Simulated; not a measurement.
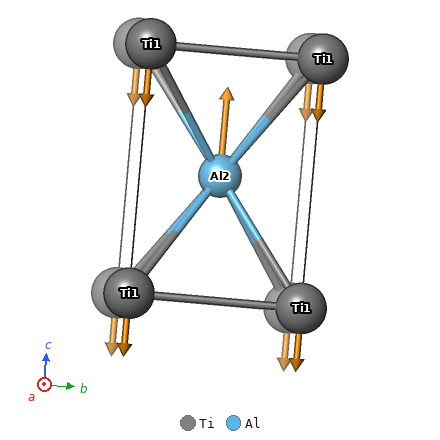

The system is TiAl (P4/mmm, No. 123; 2 atoms in the cell); the picture shows the reference structure; orange arrows give the pattern of the mode. 
- The energy is mapped over a normal mode and a strain (zone-centre modes of the 2-atom cell of this scan) (x along [1 0 0], y along [0 1 0], z along [0 0 1] of the conventional cell).
- The first coordinate is: amplitude of mode 6 (311 cm⁻¹), largest displacement in the unstrained cell; the second: strain +e along z and -e/2 along x and y.
- Nothing is relaxed (the pattern is fixed in fractional coordinates).
- Grid: 7 × 7 points; 28 points were computed and 21 follow by symmetry.
- Points are written as (first, second).
- All energies are given in meV per cell relative to the lowest grid point.
- Theory: DFT PBEsol, scalar-relativistic, plane waves, PAW. Settings: cutoff 520 eV, k-mesh 16×16×12 in the order of the run's cell vectors, gaussian smearing 0.15 eV, no spin polarisation.

Its coordinates:

```xyz
2
Lattice="2.7947 0.0000 0.0000 0.0000 2.7947 0.0000 0.0000 0.0000 4.0384" Properties=species:S:1:pos:R:3 pbc="T T T"
Ti    0.0000    0.0000    0.0000
Al    1.3974    1.3974    2.0192
```

Range: amplitude of mode 6 (311 cm⁻¹), largest displacement in the unstrained cell from −0.141 to 0.141 Å; strain +e along z and -e/2 along x and y from −7.00 to 7.00 %.

Question: What will the energy surface look like?

Answer: The lowest grid point is at (0.000 Å, 0.00 %). It is the only kind of minimum in the scanned range. The highest grid point, (−0.141 Å, 7.00 %), lies 215 meV above the lowest.

```tsv
second ↓, first →	−0.141	−0.094	−0.047	0.000	0.047	0.094	0.141
7.00	215	132	84	69	84	132	215
4.67	179	96	47	31	47	96	179
2.33	159	74	24	8	24	74	159
0.00	153	67	17	0	17	67	153
−2.33	158	73	23	6	23	73	158
−4.67	173	89	40	23	40	89	173
−7.00	196	115	66	50	66	115	196
```

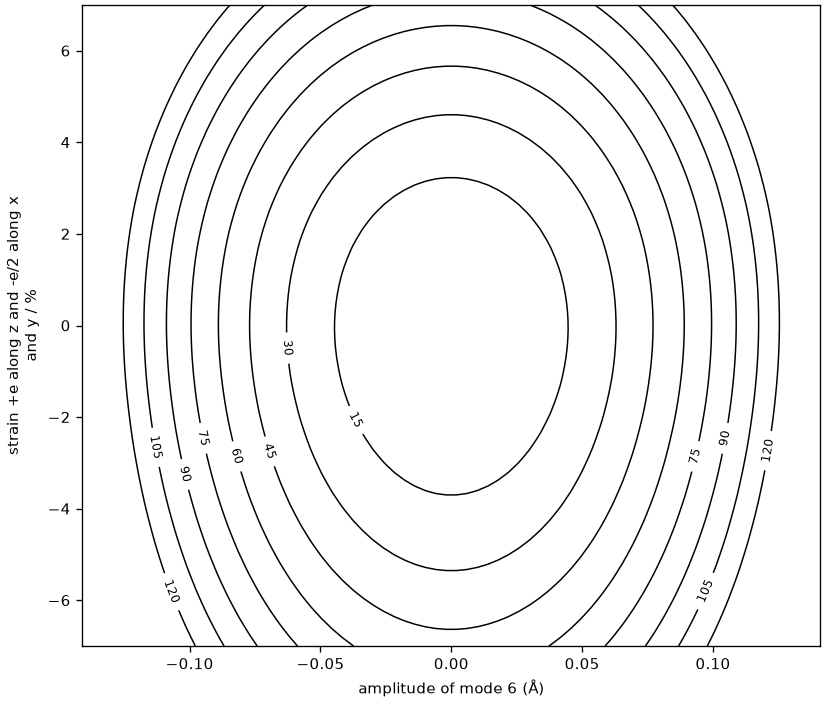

Drawn: contour lines labelled in meV (none above 120). Between grid points the surface is interpolated.

The whole map (28 points run) took 12 min on 1 thread of Arm Neoverse N1 (shared host).

PAW datasets: the set soft_1.
